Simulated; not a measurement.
# Single-point calculation, with input and output: PdPt

System: PdPt (2 atoms in the cell).
Method: DFT, LDA, plane waves, PAW, no spin polarisation.

The structure derives from a Materials Project entry. Some settings of this run were made unusual or wrong on purpose. Figures and captions count atoms from 1; the log counts them from 0 in places.

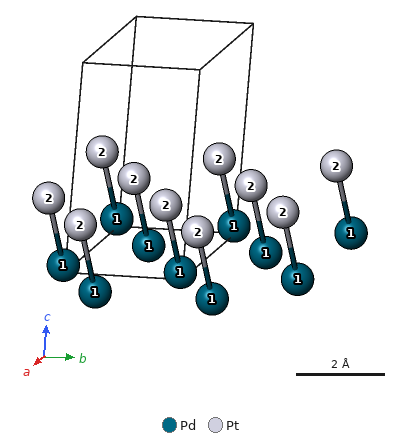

**Figure 1.** The input geometry (ball-and-stick view of the cell 2 times as large as that of the calculation, set on its symmetry axes, repeated 2 × 2 × 1, seen slightly off an axis; atoms are numbered from 1 in the order of the input). Near neighbours in the crystal (not all of them lie inside the picture): Pd has 1 Pt at 2.28 Å; Pt has 1 Pd at 2.28 Å.

### Input file
```yaml
crystal:
  lattice:
    - [1.3834012978, 0.7987071117, 4.5603668681]
    - [-1.3834012978, 0.7987071117, 4.5603668681]
    - [0.0, -1.5974142234, 4.5603668681]
  atoms:
    - { symbol: Pd, position: [-0.045, -0.045, 0.045] }
    - { symbol: Pt, position: [0.545, 0.545, 0.455] }
kpoints:
  mp_grid: { grid: [13, 13, 13] }
scf:
  occupations: { method: fermi_dirac, width: 0.05 }
  convergence: { dr2_threshold: 1.0e-16 }
  max_iter: 80
hamiltonian:
  xc: lda
  pseudopotentials: { kind: paw }
output:
  forces: true
  stress: true
  eigenvalues: true
  efg: { contact_densities: true }
  populations: true
```

Launched with:
```bash
dft run input.yaml --threads 1 --pin off --max-ram 2048MiB --backend cpu --events-out ev --progress --plain --runs-dir out
```

### The program's output
```
basis.fft_grid_basis auto: the FFT boxes are laid along the combinations [[1, 0, -1], [0, 1, -1], [0, 0, 1]] of the cell's own vectors, 2.767, 2.767 and 4.832 Å long. The dense box has 20×20×36 points. Along the cell's own vectors, as sized, it would have 36×36×36, 3.24 times as many. basis.fft_grid_basis: typed keeps the cell's own vectors: state it where this run's energies or levels are differenced outside the engine with another run's, or held beside a run that keeps those vectors.
Pd, Pt: output.efg is read without spin–orbit coupling, which moves field gradients at and beside such atoms by some per cent and up to a factor of two; PAW files take it under magnetization.noncollinear and magnetization.spin_orbit
Engine: dft, aarch64-unknown-linux-gnu
Pseudopotentials: kind: paw
Pseudopotential: Pd, paw, valence charge 18, recommended cutoff 420 eV (normal), Pd.paw
Pseudopotential: Pt, paw, valence charge 18, recommended cutoff 420 eV (normal), Pt.paw
Functional definition: SPW92
  exchange = slater_x
  correlation = pw_c
Crystal: 2 atoms, lattice volume = 30.233 Å³
Basis set: ecut = 420 eV, 591 PW (Γ), FFT grids on a1−a3, a2−a3, a3
Bands: 22, of which v1, the nominal top of the filled ones, is band 18 counted from 1 (17 counted from 0)
Symmetry: 2 space group operations
Space group: Cm (ITA 8), of the structure as read, at distance tolerance 3.1e-5 Å
k-points: 595 of 2197 (time reversal used)
Non-local potential: Pd, projectors of the file, l = 0: 2, l = 1: 2, l = 2: 2, l = 3: 1
Non-local potential: Pt, projectors of the file, l = 0: 3, l = 1: 2, l = 2: 2, l = 3: 1
PAW form: soft (Blöchl's): semilocal exchange-correlation on the pseudo side does not see the compensation charge
PAW frozen core: Pd, regenerated for the run's functional, and the local potential with it (the file was generated under x = pbe(κ = 0.804, μ = 0.2195149727645171), c = pbe(β = 0.06672455060314922))
PAW frozen core: Pt, regenerated for the run's functional, and the local potential with it (the file was generated under x = pbe(κ = 0.804, μ = 0.2195149727645171), c = pbe(β = 0.06672455060314922))
PAW one-centre angular grid: Pd, 590 points (default); XC on 64 Gauss nodes
PAW one-centre angular grid: Pt, 590 points (default); XC on 64 Gauss nodes
Initial density: superposition of atomic densities (neutral atoms: chi_scale 0, normalization atom), corrected by the library's trained network
Initial wavefunctions: pseudopotential atomic-orbital guess
Functional: x = slater, c = lda
SCF iter   1: F=—  HF=-19088.437486 eV  |F-HF|=—  |Δ(HF+E_count)|=         —  Δρ=1.51e-2  dr2=5.59e-2  ethr=1.77e-3  ⟨swp⟩=5.9  Hψ=56470  notcnv=0
preconditioner: auto → Kerker (q_TF=auto, 2.809 Å⁻¹)  [metal: Δε(μ)=0.002 eV  Ē_g=9.494 eV  σ=0.050 eV  W_gap=0.01  n_scr=16 (ndim 8)  ℏωp=30.2 eV  f_vac=0.000  D(μ)=4.20/eV (n_scr^D=60)]
SCF iter   2: F=—  HF=-19088.429211 eV  |F-HF|=—  |Δ(HF+E_count)|=   8.28e-3  Δρ=6.46e-3  dr2=8.84e-3  ethr=1.55e-4  ⟨swp⟩=2.0  Hψ=19457  notcnv=0
SCF iter   3: F=—  HF=-19088.427318 eV  |F-HF|=—  |Δ(HF+E_count)|=   1.89e-3  Δρ=1.13e-3  dr2=2.24e-4  ethr=2.45e-5  ⟨swp⟩=2.3  Hψ=18106  notcnv=0
SCF iter   4: F=—  HF=-19088.427275 eV  |F-HF|=—  |Δ(HF+E_count)|=   4.31e-5  Δρ=2.07e-4  dr2=1.24e-5  ethr=6.22e-7  ⟨swp⟩=2.3  Hψ=18946  notcnv=0
SCF iter   5: F=—  HF=-19088.427277 eV  |F-HF|=—  |Δ(HF+E_count)|=   1.82e-6  Δρ=4.91e-5  dr2=1.20e-6  ethr=3.44e-8  ⟨swp⟩=1.2  Hψ=13700  notcnv=0
SCF iter   6: F=—  HF=-19088.427276 eV  |F-HF|=—  |Δ(HF+E_count)|=   8.54e-7  Δρ=1.26e-5  dr2=8.72e-8  ethr=3.33e-9  ⟨swp⟩=1.9  Hψ=17884  notcnv=0
SCF iter   7: F=—  HF=-19088.427276 eV  |F-HF|=—  |Δ(HF+E_count)|=   1.58e-8  Δρ=3.75e-6  dr2=5.77e-9  ethr=2.42e-10  ⟨swp⟩=2.1  Hψ=17911  notcnv=0
SCF iter   8: F=—  HF=-19088.427276 eV  |F-HF|=—  |Δ(HF+E_count)|=  8.40e-10  Δρ=9.20e-7  dr2=1.42e-10  ethr=1.60e-11  ⟨swp⟩=2.5  Hψ=18786  notcnv=0
SCF iter   9: F=—  HF=-19088.427276 eV  |F-HF|=—  |Δ(HF+E_count)|=  3.64e-12  Δρ=2.07e-7  dr2=8.87e-12  ethr=3.93e-13 (applied; sched 1.00e-12)  ⟨swp⟩=2.2  Hψ=20779  notcnv=0
SCF iter  10: F=—  HF=-19088.427276 eV  |F-HF|=—  |Δ(HF+E_count)|=  3.64e-12  Δρ=5.94e-8  dr2=9.53e-13  ethr=2.46e-14 (applied; sched 1.00e-12)  ⟨swp⟩=2.4  Hψ=22058  notcnv=0
SCF iter  11: F=—  HF=-19088.427276 eV  |F-HF|=—  |Δ(HF+E_count)|=  3.64e-12  Δρ=1.82e-8  dr2=7.84e-14  ethr=2.65e-15 (applied; sched 1.00e-12)  ⟨swp⟩=2.6  Hψ=20863  notcnv=0
SCF iter  12: F=—  HF=-19088.427276 eV  |F-HF|=—  |Δ(HF+E_count)|=  7.28e-12  Δρ=5.17e-9  dr2=1.20e-14  ethr=2.18e-16 (applied; sched 1.00e-12)  ⟨swp⟩=2.0  Hψ=20781  notcnv=0
SCF iter  13: F=—  HF=-19088.427276 eV  |F-HF|=—  |Δ(HF+E_count)|=  7.28e-12  Δρ=1.44e-9  dr2=5.27e-16  ethr=3.35e-17 (applied; sched 1.00e-12)  ⟨swp⟩=1.0  Hψ=13095  notcnv=0
SCF iter  14: F=-19088.427276 eV  HF=-19088.427276 eV  |F-HF|=0.00e0  |Δ(HF+E_count)|=  3.64e-12  Δρ=4.34e-10  dr2=9.30e-17  ethr=1.00e-12  ⟨swp⟩=2.0  Hψ=26250  notcnv=0
SCF 1 converged in 14 iterations: F = -19088.427276 eV  dr2 = 9.30e-17
  greatest PAW one-centre occupation: 1.000 electrons in one spin orbital (limit 2), on the Pt atom at site 1 (counted from 0), in its partial waves of l = 0
```

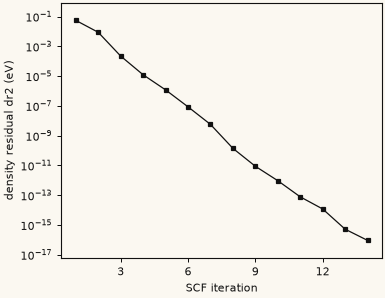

**Figure 2.** Convergence of the self-consistent field: density residual dr2 against the SCF iteration. The residual falls at every step.

```
SCF converged after 14 iterations
Free energy (F): -19088.427276 eV
Harris-Foulkes:  -19088.427276 eV  (|F-HF|=0.00e0)
Internal energy: -19088.393164 eV  (E = F + TS)
E sigma→0 (E₀):  -19088.410220 eV
Entropy (-TS):   -0.034112 eV (-17.056 meV/atom)
Fermi energy:    21.061129 eV
--- Per-component energies (eV) ---
  E_band       = -294.150589
  E_kinetic    = 1156.962986
  E_local      = -3563.781876  (includes V_loc(G=0)·N_el)
  E_nonlocal   = 430.976871
  E_hartree    = 1412.974768
  E_xc         = -429.474300
  E_vxc        = -515.900708  (∫ρ·V_xc dr)
  E_paw        = -12801.491650  (= ΣΔE_a)
  E_vpaw       = -628.357770  (= ΣTr[D̂ρ^β])
  E_aug_tail   = 0.000371  (compensation charges beyond the density's cutoff)
  E_ewald      = -5295.704938
  E_core_change = 1.144603  (= ΣΔE_core)
  E_smearing   = -0.034112  (= −TS)
  E_closure    = 0.000000  (closes the sum)
  Σ components = -19088.427276   (vs F -19088.427276, Δ=0.00e0)
--- Forces (eV/Å), atoms counted from 1 ---
  atom   1  Pd     0.00000000     1.74301433     5.81328490
  atom   2  Pt     0.00000000    -1.74301434    -5.81328503
  max |Σ_I F_I| component: 1.33e-7 eV/Å
--- Stress (GPa, compression-positive) ---
        0.549696      -0.000000      -0.000000
       -0.000000      19.014138      15.800860
       -0.000000      15.800860      29.699063
  P = ⅓ Tr σ = 16.4210 GPa (164.210 kbar)
--- PAW observables at the nuclei: V_zz in 10²¹ V/m², potentials from the cell's mean, atoms counted from 1 ---
  atom   1  Pd V_zz =    +8.117631   η = 0.0664   by run symmetry: allowed
            electrostatic potential = -7258.907266 V   contact ρ = 862103.230803 e/Å³
  atom   2  Pt V_zz =   +11.722290   η = 0.1351   by run symmetry: allowed
            electrostatic potential = -16125.444702 V   contact ρ = 12038624.053943 e/Å³
--- Band table (eV; the first three rows and the last of 595) ---
  k-point 0: bands = ["-77.6032", "-63.3005", "-31.8978", "-31.5517", "-31.5024", "-29.2393", "-28.8827", "-28.8261", "11.8407", "14.3574", "16.5210", "16.8766", "17.3059", "17.3296", "18.1536", "19.0821", "19.9143", "20.7538", "21.2227", "21.6783", "26.2070", "36.0013"]
  k-point 1: bands = ["-77.6019", "-63.2985", "-31.8994", "-31.5689", "-31.5080", "-29.2411", "-28.8969", "-28.8303", "12.0596", "14.5189", "16.4544", "17.0040", "17.1436", "17.4214", "18.2305", "18.9992", "19.8801", "20.0377", "20.7779", "23.0143", "26.3334", "36.2691"]
  k-point 2: bands = ["-77.5982", "-63.2930", "-31.9082", "-31.6120", "-31.5234", "-29.2472", "-28.9351", "-28.8419", "12.6786", "14.9438", "16.3030", "16.7625", "17.3286", "17.6940", "18.4259", "18.7626", "18.9155", "19.8553", "20.8138", "24.5253", "26.7772", "36.3150"]
  k-point 594: bands = ["-77.6019", "-63.2986", "-31.8845", "-31.5586", "-31.5192", "-29.2567", "-28.8899", "-28.8395", "12.9022", "14.8193", "16.4529", "16.8665", "17.0083", "17.4419", "17.8453", "18.7218", "18.8739", "19.9410", "20.4684", "21.1594", "31.7297", "36.8855"]
--- Löwdin populations: 2 sites ---
  site symbol       q [e]
     0     Pd     17.2605
     1     Pt     18.1584
  spilling = 0.016144 (of n_electrons = 36.000000)
```

### What the run reported

| quantity | value |
| --- | --- |
| outcome | converged |
| space group (tolerance 0.01 Å) | Cm (8) |
| electrons treated | 36 |
| free energy | −19088.4273 eV |
| Fermi energy | 21.061 eV |
| pressure | 16.42 GPa |
| largest force (length of the vector) | 6.069 eV/Å |
| hardware | 1 thread of Arm Neoverse V1, 24 GiB of memory available, shared host |
| wall time | 60 s |
| peak memory | 0.66 GiB |

### Notes

This input holds a deliberate fault: an extremely tight threshold (`scf.convergence.dr2_threshold`). The threshold was met all the same, at the cost of more iterations. Warnings of the run: the field gradients leave out spin–orbit coupling.
